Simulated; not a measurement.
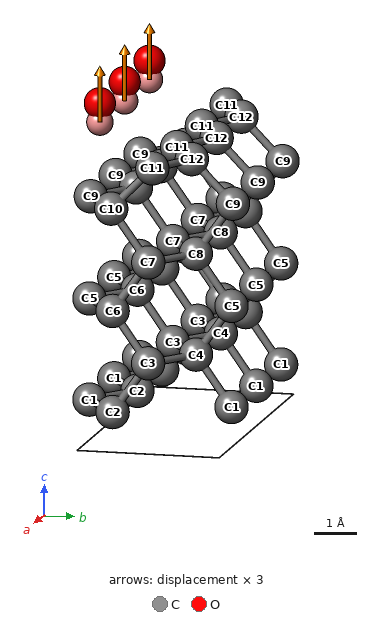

A constrained relaxation of a slab of composition C12O (cut from the Fd-3m phase). The starting structure is drawn faded, the final one solid; orange arrows show the displacements, magnified 3 times.

A ball-and-stick model of the 3 × 1 repeat of the cell, outlined in the plane, without the vacuum, seen slightly off an axis.

Case: O over the place (1/4, 2/4) of the surface cell, its height relaxed. The slab is the (1 1 0) face of C with O on it. 12 atoms are held fixed.

The calculation used an electronic-structure code, DFT PBEsol, scalar-relativistic, plane waves, PAW.

Input
```yaml
crystal:
  lattice:
    - [2.5129226041, 0.0, 0.0]
    - [0.0, 3.5538092279, 0.0]
    - [0.0, 0.0, 25.2823065103]
  atoms:
    - { symbol: C, position: [0.5, 0.0, 0.3362035025] }
    - { symbol: C, position: [0.0, 0.25, 0.3362035025] }
    - { symbol: C, position: [0.0, 0.5, 0.3859007602] }
    - { symbol: C, position: [0.5, 0.75, 0.3859007602] }
    - { symbol: C, position: [0.5, 0.0, 0.4355980179] }
    - { symbol: C, position: [0.0, 0.25, 0.4355980179] }
    - { symbol: C, position: [0.0, 0.5012213661, 0.4850750696] }
    - { symbol: C, position: [0.5, 0.7487786339, 0.4850750696] }
    - { symbol: C, position: [0.5, 0.0097937657, 0.5360759099] }
    - { symbol: C, position: [0.0, 0.2402062343, 0.5360759099] }
    - { symbol: C, position: [0.0, 0.5296167304, 0.5777788143] }
    - { symbol: C, position: [0.5, 0.7203832696, 0.5777788143] }
    - { symbol: O, position: [0.25, 1.0296167304, 0.6038840274], spin: 2.0 }
basis:
  ecutwfc: 420
kpoints:
  mp_grid: { grid: [11, 8, 1] }
hamiltonian:
  xc: pbesol
scf:
  occupations: { method: gaussian, width: 0.05 }
output:
  forces: true
  eigenvalues: true
  populations: true
magnetization:
  spin_polarized: true
relax:
  adjacent_minimum: "off"
  f_tol: 0.02
  max_steps: 25
  constraints:
    - { sites: [0, 1, 2, 3, 4, 5, 6, 7, 8, 9, 10, 11] }
    - { site: 12, fix: xy }
efield:
  axis: 3
  dipole_correction: true
  ramp_width: 0.04
```

Command:
```bash
dft run input.yaml --threads 2 --pin off --max-ram 5120MiB --backend cpu --events-out ev --progress --plain --runs-dir out
```

> Describe the change and its energy.

O13 moves most: 0.47 Å along the normal (+c). C stays in place. The lattice vectors keep their values. Among the contacts that change: C9–O13 1.827 → 2.274 Å, C10–O13 1.973 → 2.393 Å, C12–O13 1.428 → 1.697 Å. Bond angles that change, for instance: C9–C12–O13 78.1° → 91.4°, C11–C12–O13 138.8° → 129.3°. Over 4 accepted moves (5 points after the start) the energy falls by 1.697 eV per cell of the calculation. The largest force component left free by the constraints goes from 7.4 to 0.0084 eV/Å. 1 step only repeated the SCF at the same geometry. The program noted that the starting moments weren't kept. Cost: 5.7 min on 2 threads of Arm Neoverse V2, on a shared host, peak memory 0.89 GiB.

Limits of the set-up: the periodic images lie only 2.5 Å apart, so the values are limited by the cell's size.
